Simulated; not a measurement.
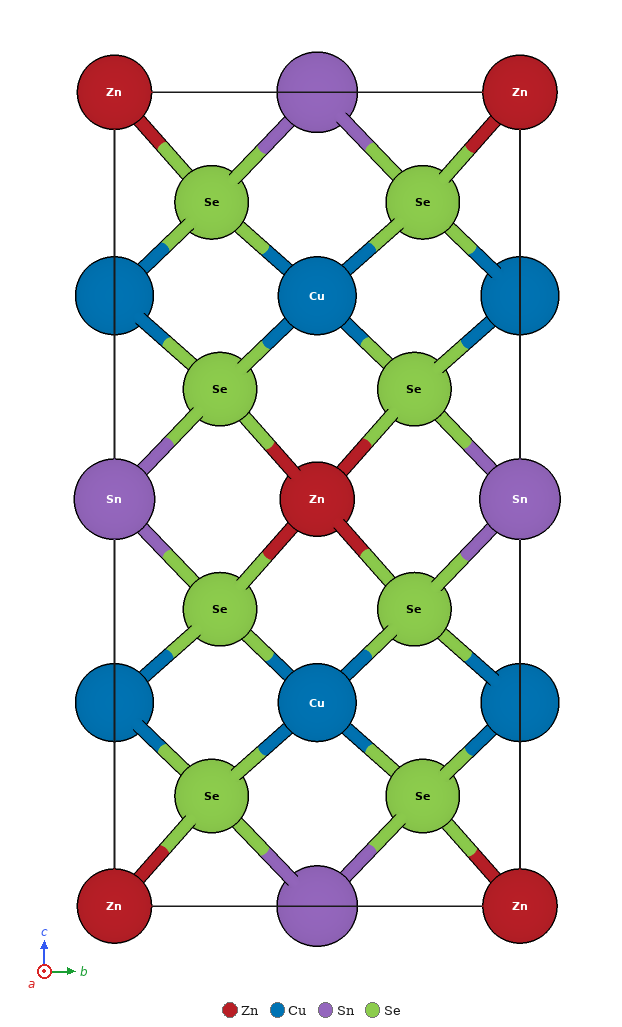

A ball-and-stick rendering, viewed along the a axis. One conventional unit cell is framed, with atoms on its boundary repeated.

Cell dimensions are a = 5.76 Å, b = 5.76 Å, c = 11.55 Å, α = 90.00°, β = 90.00°, γ = 90.00°.

Treated as bonds: Cu–Se up to 3.06 Å, Se–Sn up to 3.32 Å, Se–Zn up to 3.15 Å (cut-off distances).

The composition is ZnCu₂SnSe₄.

Lattice type?

Body-centred tetragonal.

Which atoms are bonded to Se?

Each Se has two Cu, one Zn and one Sn in a distorted tetrahedral arrangement (about 2.4 Å to Cu, 2.5 Å to Zn, 2.6 Å to Sn).

Give the coordination environment of Zn.

Four Se in a distorted tetrahedral arrangement at about 2.5 Å.

Does the bonding give isolated units, chains, sheets or a framework?

The bonds build a three-dimensional framework.

The structure comes from a structure as deposited in the Crystallography Open Database. The geometry comes from a coarse first relaxation with DFT PBE, scalar-relativistic, plane waves, PAW.

Timing: the PBE cell relaxation behind this (8 atoms in its input) needed 68 s of wall time on 2 threads of Intel Xeon Platinum 8488C (Sapphire Rapids), with a peak memory of 0.76 GiB. The host was shared with other jobs. The program was a development build.
